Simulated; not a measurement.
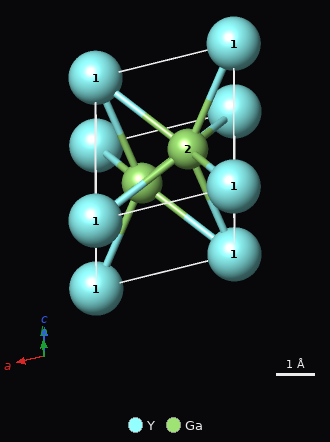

**Figure 1.** The input geometry (ball-and-stick view of the cell of the calculation, seen at an oblique angle; atoms are numbered from 1 in the order of the input). An atom can appear more than once, as a periodic image. Near neighbours in the periodic cell (some may lie outside the picture): Y has 12 Ga at 3.20 Å; Ga has 3 Ga at 2.43 Å and 6 Y at 3.20 Å.

## Run report: YGa$_{2}$, field-gradient calculation

The run: field-gradient calculation of YGa$_{2}$ (P6/mmm, 3 atoms in the cell). Method and program: DFT, LDA, PAW with the program's default frozen-core files, scalar-relativistic, no spin polarisation.

The structure derives from an entry of the Crystallography Open Database. It belongs to a series of runs on one base structure; here: zz strain of +1 %, PAW files. Figures and captions count atoms from 1; the log counts them from 0 in places.

### Output
```
Y: output.efg is read without spin–orbit coupling, which moves field gradients at and beside such atoms by some per cent and up to a factor of two; PAW files take it under magnetization.noncollinear and magnetization.spin_orbit
Engine: dft, aarch64-unknown-linux-gnu
Pseudopotentials: kind: paw
Pseudopotential: Y, paw, valence charge 11, recommended cutoff 420 eV (normal), Y.paw
Pseudopotential: Ga, paw, valence charge 13, recommended cutoff 420 eV (normal), Ga.paw
Functional definition: SPW92
  exchange = slater_x
  correlation = pw_c
Crystal: 3 atoms, lattice volume = 63.779 Å³
Basis set: ecut = 420 eV, 1219 PW (Γ)
Bands: 23, of which v1, the nominal top of the filled ones, is band 19 counted from 1 (18 counted from 0)
Symmetry: 24 space group operations
Space group: P6/mmm (ITA 191), of the structure as read, at distance tolerance 4.0e-5 Å
k-points: 96 of 1210
Non-local potential: Y, projectors of the file, l = 0: 3, l = 1: 2, l = 2: 2, l = 3: 1
Non-local potential: Ga, projectors of the file, l = 0: 2, l = 1: 2, l = 2: 3, l = 3: 1
PAW form: soft (Blöchl's): semilocal exchange-correlation on the pseudo side does not see the compensation charge
PAW frozen core: Y, regenerated for the run's functional, and the local potential with it (the file was generated under x = pbe(κ = 0.804, μ = 0.2195149727645171), c = pbe(β = 0.06672455060314922))
PAW frozen core: Ga, regenerated for the run's functional, and the local potential with it (the file was generated under x = pbe(κ = 0.804, μ = 0.2195149727645171), c = pbe(β = 0.06672455060314922))
PAW one-centre angular grid: Y, 590 points (default); XC on 64 Gauss nodes
PAW one-centre angular grid: Ga, 590 points (default); XC on 64 Gauss nodes
Initial density: superposition of atomic densities (neutral atoms: chi_scale 0, normalization atom), corrected by the library's trained network
Initial wavefunctions: pseudopotential atomic-orbital guess
Functional: x = slater, c = lda
SCF iter   1: F=—  HF=-11161.667345 eV  |F-HF|=—  |Δ(HF+E_count)|=         —  Δρ=7.19e-3  dr2=3.10e-2  ethr=1.77e-3  ⟨swp⟩=6.0  Hψ=9260  notcnv=0
preconditioner: auto → Kerker (q_TF=auto, 2.492 Å⁻¹)  [metal: Δε(μ)=0.026 eV  Ē_g=15.987 eV  σ=0.030 eV  W_gap=0.22  n_scr=20 (ndim 8)  ℏωp=27.5 eV  f_vac=0.000  D(μ)=1.28/eV (n_scr^D=8)]
SCF iter   2: F=—  HF=-11161.660727 eV  |F-HF|=—  |Δ(HF+E_count)|=   6.62e-3  Δρ=3.84e-3  dr2=1.14e-2  ethr=8.37e-5  ⟨swp⟩=1.8  Hψ=3224  notcnv=0  defer=10
SCF iter   3: F=—  HF=-11161.657626 eV  |F-HF|=—  |Δ(HF+E_count)|=   3.10e-3  Δρ=7.82e-4  dr2=2.29e-4  ethr=3.09e-5  ⟨swp⟩=2.0  Hψ=3045  notcnv=0  defer=10
SCF iter   4: F=—  HF=-11161.657277 eV  |F-HF|=—  |Δ(HF+E_count)|=   3.49e-4  Δρ=4.19e-4  dr2=1.03e-4  ethr=6.18e-7  ⟨swp⟩=2.0  Hψ=3497  notcnv=0  defer=10
SCF iter   5: F=—  HF=-11161.657242 eV  |F-HF|=—  |Δ(HF+E_count)|=   3.47e-5  Δρ=1.12e-4  dr2=1.00e-5  ethr=2.77e-7  ⟨swp⟩=2.0  Hψ=3558  notcnv=0  defer=10
SCF iter   6: F=—  HF=-11161.657246 eV  |F-HF|=—  |Δ(HF+E_count)|=   4.07e-6  Δρ=4.08e-5  dr2=1.29e-6  ethr=2.71e-8  ⟨swp⟩=2.2  Hψ=3410  notcnv=0  defer=10
SCF iter   7: F=-11161.657246 eV  HF=-11161.657246 eV  |F-HF|=6.55e-11  |Δ(HF+E_count)|=   2.82e-7  Δρ=6.92e-6  dr2=3.30e-8  ethr=2.70e-10  ⟨swp⟩=6.5  Hψ=15286  notcnv=0
SCF 1 converged in 7 iterations: F = -11161.657246 eV  dr2 = 3.30e-8
  greatest PAW one-centre occupation: 0.994 electrons in one spin orbital (limit 2), on the Ga atom at site 2 (counted from 0), in its partial waves of l = 2
```

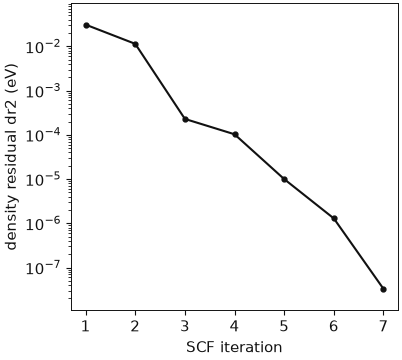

**Figure 2.** Convergence of the self-consistent field: density residual dr2 against the SCF iteration. The residual falls at every step.

```
SCF converged after 7 iterations
Free energy (F): -11161.657246 eV
Harris-Foulkes:  -11161.657246 eV  (|F-HF|=6.55e-11)
Internal energy: -11161.653615 eV  (E = F + TS)
E sigma→0 (E₀):  -11161.655430 eV
Entropy (-TS):   -0.003631 eV (-1.210 meV/atom)
Fermi energy:    10.195154 eV
--- Per-component energies (eV) ---
  E_band       = -168.519830
  E_kinetic    = 538.170679
  E_local      = -4476.326554  (includes V_loc(G=0)·N_el)
  E_nonlocal   = 902.377545
  E_hartree    = 2030.908154
  E_xc         = -311.147470
  E_vxc        = -318.011261  (∫ρ·V_xc dr)
  E_paw        = -6545.365963  (= ΣΔE_a)
  E_vpaw       = -876.543354  (= ΣTr[D̂ρ^β])
  E_aug_tail   = -0.000236  (compensation charges beyond the density's cutoff)
  E_ewald      = -3304.056315
  E_core_change = 3.786546  (= ΣΔE_core)
  E_smearing   = -0.003631  (= −TS)
  E_closure    = -0.000000  (closes the sum)
  Σ components = -11161.657246   (vs F -11161.657246, Δ=0.00e0)
--- Forces (eV/Å), atoms counted from 1 ---
  atom   1  Y     -0.00000000     0.00000000     0.00000000
  atom   2  Ga     0.00000000    -0.00000000     0.00000000
  atom   3  Ga    -0.00000000     0.00000000     0.00000000
  max |Σ_I F_I| component: 1.85e-17 eV/Å
--- Stress (GPa, compression-positive) ---
       -6.569989      -0.000000       0.000000
       -0.000000      -6.569989       0.000000
        0.000000       0.000000      -5.523582
  P = ⅓ Tr σ = -6.2212 GPa (-62.212 kbar)
--- PAW observables at the nuclei: V_zz in 10²¹ V/m², potentials from the cell's mean, atoms counted from 1 ---
  atom   1  Y  V_zz =    +1.034072   η = 0.0000   by run symmetry: allowed
            electrostatic potential = -5716.084291 V   contact ρ = 441920.558198 e/Å³
  atom   2  Ga V_zz =    +0.380113   η = 0.0000   by run symmetry: allowed
            electrostatic potential = -4134.018994 V   contact ρ = 186472.181342 e/Å³
  atom   3  Ga V_zz =    +0.380113   η = 0.0000   by run symmetry: allowed
            electrostatic potential = -4134.018994 V   contact ρ = 186472.181342 e/Å³
--- Band table (eV; the first three rows and the last of 96) ---
  k-point 0: bands = ["-32.3736", "-12.4233", "-12.3433", "-12.3433", "-4.6463", "-4.5740", "-4.5740", "-4.5205", "-4.5205", "-4.3823", "-4.3823", "-4.2562", "-4.2562", "-4.2029", "0.4339", "9.3923", "9.3923", "10.0043", "10.0556", "11.2490", "13.0878", "13.0878", "14.0332"]
  k-point 1: bands = ["-32.3733", "-12.4329", "-12.3425", "-12.3425", "-4.6446", "-4.5739", "-4.5739", "-4.5214", "-4.5214", "-4.3834", "-4.3834", "-4.2555", "-4.2555", "-4.2015", "0.5115", "8.9804", "9.4734", "9.4734", "10.8784", "11.3147", "12.5552", "12.5552", "14.6809"]
  k-point 2: bands = ["-32.3724", "-12.4578", "-12.3405", "-12.3405", "-4.6404", "-4.5737", "-4.5737", "-4.5240", "-4.5240", "-4.3861", "-4.3861", "-4.2536", "-4.2536", "-4.1978", "0.7291", "7.8679", "9.7139", "9.7139", "11.5061", "11.6047", "11.8909", "11.8909", "13.9889"]
  k-point 95: bands = ["-32.3643", "-12.4927", "-12.4097", "-12.3920", "-4.8497", "-4.6501", "-4.6181", "-4.5818", "-4.4124", "-4.3738", "-4.2350", "-4.2215", "-4.2093", "-4.0420", "3.4614", "4.0952", "7.5303", "8.8714", "8.9541", "13.0645", "13.5991", "14.0447", "14.2642"]
```

### File rho_z.tsv
```
# z_ang	rho[e/angstrom^3]
# format = dft-planar-average/11
# lattice	4.210998712	0.000000000	0.000000000
# lattice	-2.105499356	3.646831860	0.000000000
# lattice	0.000000000	0.000000000	4.153120000
# sites	3
# site	39	0.000000000	0.000000000	0.000000000
# site	31	0.000000000	2.431221240	2.076560000
# site	31	2.105499356	1.215610620	2.076560000
0.000000	5.136500e-1
0.138437	5.032044e-1
0.276875	4.674507e-1
0.415312	4.042879e-1
0.553749	3.255455e-1
0.692187	2.536499e-1
0.830624	2.055711e-1
0.969061	1.863591e-1
1.107499	1.933696e-1
1.245936	2.238967e-1
1.384373	2.825811e-1
1.522811	3.988181e-1
1.661248	6.683589e-1
1.799685	1.221329e0
1.938123	1.951284e0
2.076560	2.318881e0
2.214997	1.951284e0
2.353435	1.221329e0
2.491872	6.683589e-1
2.630309	3.988181e-1
2.768747	2.825811e-1
2.907184	2.238967e-1
3.045621	1.933696e-1
3.184059	1.863591e-1
3.322496	2.055711e-1
3.460933	2.536499e-1
3.599371	3.255455e-1
3.737808	4.042879e-1
3.876245	4.674507e-1
4.014683	5.032044e-1
```

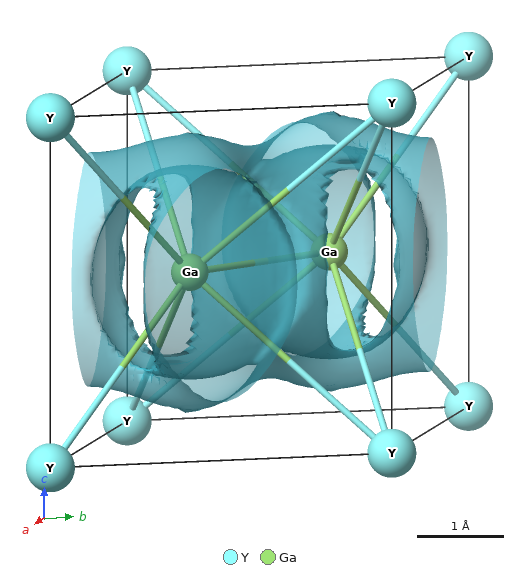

**Figure 3.** Isosurface of the ELF at 0.45 (cyan), seen slightly off an axis. Core shells and regions of very low density are left out. Sticks mark near contacts. The outline is the cell set on symmetry axes. Profiles from the grid: Ga–Ga (2.43 Å): the ELF is about 0.50 at the midpoint (no shared electron pair). Y–Ga (3.20 Å): the ELF is about 0.25 at the midpoint and 0.10 at its lowest between the atoms; no shared electron pair. The fields are those of the smooth PAW valence density.

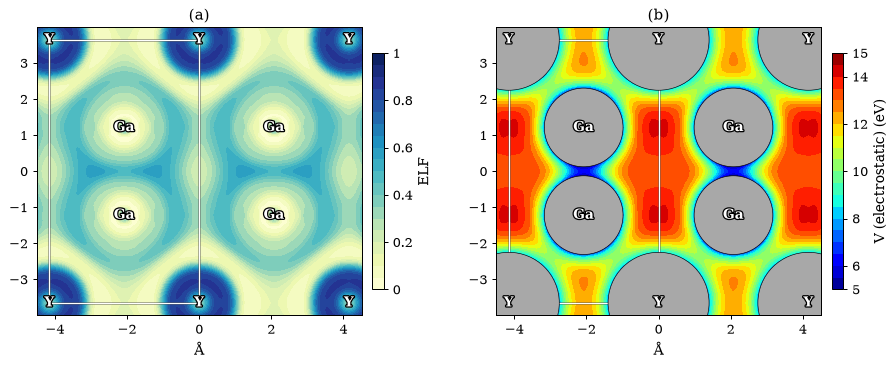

**Figure 4.** (a) electron localisation function; (b) electrostatic potential energy of an electron on the (110) plane of the conventional cell. Grey discs, where drawn, cover atomic cores. Ga–Ga (2.43 Å): the ELF is about 0.50 at the midpoint; no shared electron pair. Y–Ga (3.20 Å): the ELF is about 0.25 at the midpoint and 0.10 at its lowest between the atoms (no localised pair between them). The strong features right at Y lie inside the PAW spheres (semicore, d or f shells) and say nothing about bonding. Outside the cores the potential energy rises away from the atoms and is highest about 1.9 Å from the nearest atoms; outside the discs it spans about 9 eV, and its zero is arbitrary.

This output came from the following input.

### The input
```yaml
crystal:
  lattice:
    - [4.2109987116, 0.0, 0.0]
    - [-2.1054993558, 3.6468318596, 0.0]
    - [0.0, 0.0, 4.15312]
  atoms:
    - { symbol: "Y", position: [0.0, 0.0, 0.0] }
    - { symbol: Ga, position: [0.3333333333, 0.6666666667, 0.5] }
    - { symbol: Ga, position: [0.6666666667, 0.3333333333, 0.5] }
kpoints:
  mp_grid: { grid: [11, 11, 10] }
scf:
  occupations: { method: fermi_dirac, width: 0.03 }
hamiltonian:
  xc: lda
  pseudopotentials: { kind: paw }
output:
  forces: true
  stress: true
  eigenvalues: true
  efg: { contact_densities: true }
  write_density: true
  write_potential: true
  elf: true
  volumetric_format: npy
```

Launch command:
```bash
dft run input.yaml --threads 1 --pin off --max-ram 4096MiB --backend cpu --events-out ev --progress --plain --runs-dir out
```

### Summary

| quantity | value |
| --- | --- |
| outcome | converged |
| space group (tolerance 0.01 Å) | P6/mmm (191) |
| electrons treated | 37 |
| free energy | −11161.6572 eV |
| Fermi energy | 10.195 eV |
| pressure | −6.22 GPa |
| field gradient V_zz (10²¹ V/m²) | Y 1.03, Ga 0.38, Ga 0.38 |
| largest force (length of the vector) | under 0.001 eV/Å |
| hardware | 1 thread of Arm Neoverse V1, 112 GiB of memory available, shared host |
| wall time | 13 s |
| peak memory | 0.45 GiB |

### Remarks

Warnings of the run: the field gradients leave out spin–orbit coupling. The cell is under a tension of 6.2 GPa at this level, so it is not at its volume of zero pressure.
